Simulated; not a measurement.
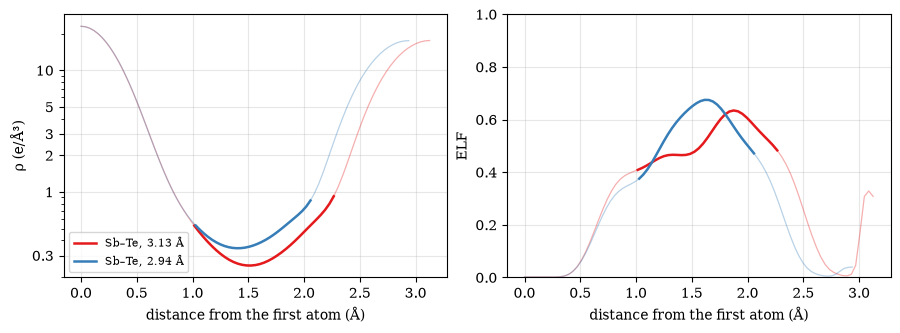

*Sb₂Te₃. Valence pseudo-density and electron localisation function along straight lines between neighbouring atoms. Thin, pale parts lie inside the atomic spheres.*

Space group R-3m; not relaxed (largest force 0.4 eV/Å); computed pressure about 4 GPa in this cell.

All numbers below come from an electronic-structure code, the program Kohn-Sham DFT of a periodic cell, r2SCAN, built-in PAW.

The density is the valence pseudo-density of a PAW calculation; it isn't the true density close to the nuclei.

Input

```
crystal:
  lattice:
    - [2.103185657, 1.2142748052, 10.015451648]
    - [-2.103185657, 1.2142748052, 10.015451648]
    - [0.0, -2.4285496104, 10.015451648]
  atoms:
    - { symbol: Te, position: [0.0, 0.0, 0.0] }
    - { symbol: Te, position: [0.2128, 0.2128, 0.2128] }
    - { symbol: Te, position: [0.7872, 0.7872, 0.7872] }
    - { symbol: Sb, position: [0.6012, 0.6012, 0.6012] }
    - { symbol: Sb, position: [0.3988, 0.3988, 0.3988] }
hamiltonian:
  xc: r2scan
  pseudopotentials: { kind: paw }
kpoints:
  mp_grid: { grid: [7, 7, 7] }
scf:
  occupations: { method: fermi_dirac, width: 0.05 }
output:
  forces: true
  stress: true
  eigenvalues: true
  write_density: true
  write_potential: true
  elf: true
  volumetric_format: npy
```

Launched as:

```sh
dft run input.yaml --threads 2 --pin off --max-ram 5120MiB --backend cpu --events-out ev --progress --plain --runs-dir out
```

Below, planes, directions and counts refer to the conventional cell (a = 4.21 Å, b = 4.21 Å, c = 30.05 Å, α = 90.00°, β = 90.00°, γ = 120.00°).

Compare the contacts.

Sb–Te (3.13 Å): ρ at the midpoint is about 0.25 e/Å³; the ELF peaks at about 0.65 in the valence shell of Te, 1.3 Å from its nucleus, and is about 0.50 at the midpoint.
Sb–Te (2.94 Å): the density is about 0.35 e/Å³ at the midpoint; the ELF peaks at about 0.65 in the valence shell of Te, 1.3 Å from its nucleus, and is about 0.65 at the midpoint.

Cost: the r2SCAN single point behind this (5 atoms in its input) took 23 s of wall time on 2 threads of Arm Neoverse V2, with a peak memory of 0.93 GiB. The host was shared, and the program was a development build.
